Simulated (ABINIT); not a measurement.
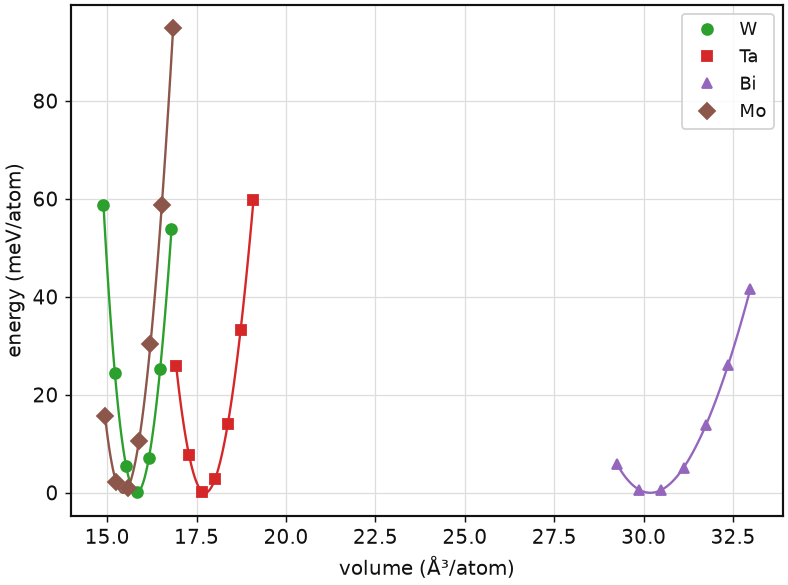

The plot gives the computed energy against volume, with one curve for each element, for Bi, Mo, Ta and W (all in space group Im-3m (No. 229)).

Method: plane-wave DFT, no spin polarisation; energies at scaled volumes of the given cell, shape and fractions fixed, counted from the fit's minimum, third-order Birch-Murnaghan fit (ABINIT 10.8.3). Level: WC.

```
       setting             value
   occupations       Fermi–Dirac
smearing width           0.05 eV
    potentials  JTH PAW PBE v2.0
```

Settings that differ: W: wave cutoff 408 eV, k mesh 12×12×12; Ta: wave cutoff 408 eV, k mesh 11×11×11; Bi: wave cutoff 599 eV, k mesh 9×9×9; Mo: wave cutoff 408 eV, k mesh 12×12×12.

Give the values behind the plot as a table.

W:
```csv
volume (Å³/atom),energy (meV/atom)
14.90,58.84
15.21,24.48
15.53,5.46
15.85,0.07
16.16,7.11
16.48,25.22
16.80,53.80
```

Ta:
```csv
volume (Å³/atom),energy (meV/atom)
16.93,25.88
17.29,7.73
17.65,0.16
18.01,2.76
18.37,14.01
18.73,33.16
19.09,59.84
```

Bi:
```csv
volume (Å³/atom),energy (meV/atom)
29.25,5.88
29.87,0.66
30.49,0.57
31.12,5.12
31.74,13.79
32.36,26.09
32.98,41.59
```

Mo:
```csv
volume (Å³/atom),energy (meV/atom)
14.94,15.73
15.26,2.18
15.57,0.90
15.89,10.64
16.21,30.28
16.53,58.75
16.85,94.87
```

Caveats: pressures at fixed basis lie under the slope of the energies; spin-orbit coupling left out, heavy elements (Bi); the cutoff is too low for a sound stress, which is left out (W, Ta).

Cost: 4 timed runs behind this (WC equation of state) took 34 to 78 s of wall time each, on one thread of AMD EPYC 7R43 (Zen 3) or Arm Neoverse V1. Launch command: `abinit run.abi > log 2>&1`. The hosts were shared, so the times are rough.
